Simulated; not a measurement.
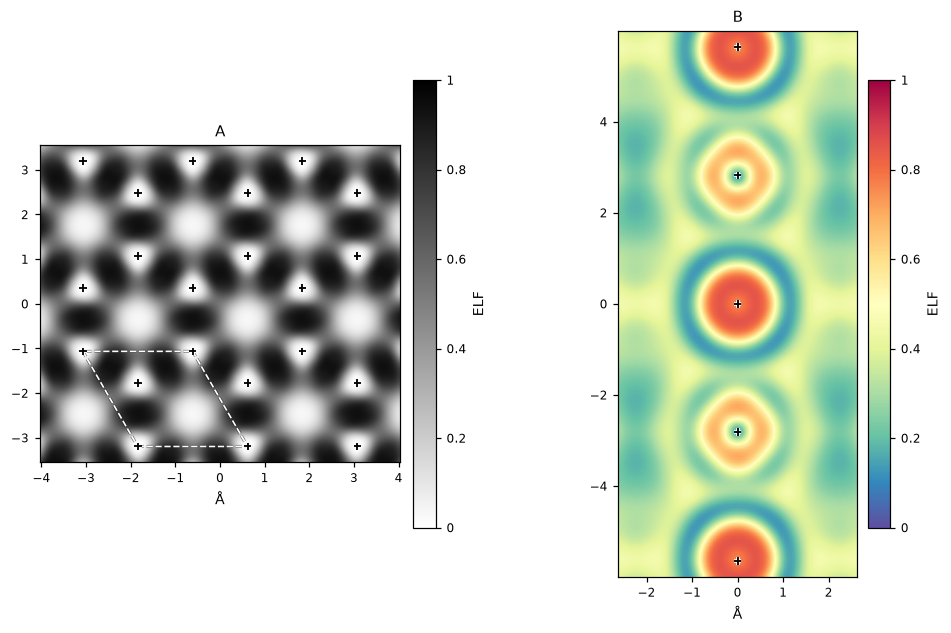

The ELF of 2 systems, each on a plane through atoms (crosses mark nuclei in the plane).

Level of theory: DFT, PBEsol, PAW with the program's default frozen-core files, scalar-relativistic.

System 1: C, the (001) plane of the conventional cell. Space group R-3m.

```
CELL_PARAMETERS angstrom
2.46000 0.00000 0.00000
-1.23000 2.13042 0.00000
0.00000 0.00000 33.45000
ATOMIC_POSITIONS crystal
C 0.00000 0.00000 0.05000
C 0.66667 0.33333 0.38333
C 0.33333 0.66667 0.71667
C 0.66667 0.33333 0.28333
C 0.33333 0.66667 0.61667
C 0.00000 0.00000 0.95000
C 0.00000 0.00000 0.28300
C 0.66667 0.33333 0.61633
C 0.33333 0.66667 0.94967
C 0.66667 0.33333 0.05033
C 0.33333 0.66667 0.38367
C 0.00000 0.00000 0.71700
```

System 2: HfRu, the (100) plane of the conventional cell. Space group R-3m; changed on purpose from its base cell (equal xy, yz and zx shear strains of +1 %, PAW files); computed pressure about −3 GPa in this cell; computed without spin polarisation.

```
Hf Ru
1.0
     3.20887   -3.20887    0.00000
     0.00000    3.20887   -3.20887
     3.25725    3.25725    3.25725
Hf Ru
3 3
Direct
  0.00000 0.00000 0.00000
  0.66667 0.33333 0.33333
  0.33333 0.66667 0.66667
  0.33333 0.66667 0.16667
  0.00000 0.00000 0.50000
  0.66667 0.33333 0.83333
```

Question: Match each panel to its system.

Answer: Panel A is system 1, C: the plane holds C. C–C (1.42 Å): the ELF peaks at about 0.95 between the atoms. Panel B is system 2, HfRu: the plane holds Hf and Ru.

Of two timed runs behind this (inputs of 2 to 4 atoms), the shorter took 12 s of wall time and the longer 82 s, on one thread of Arm Neoverse V1. Launch command of the longer: `dft run input.yaml --threads 1 --pin off --max-ram 6144MiB --backend cpu --events-out ev --progress --plain --runs-dir out`. The hosts were shared, and the program was a development build.
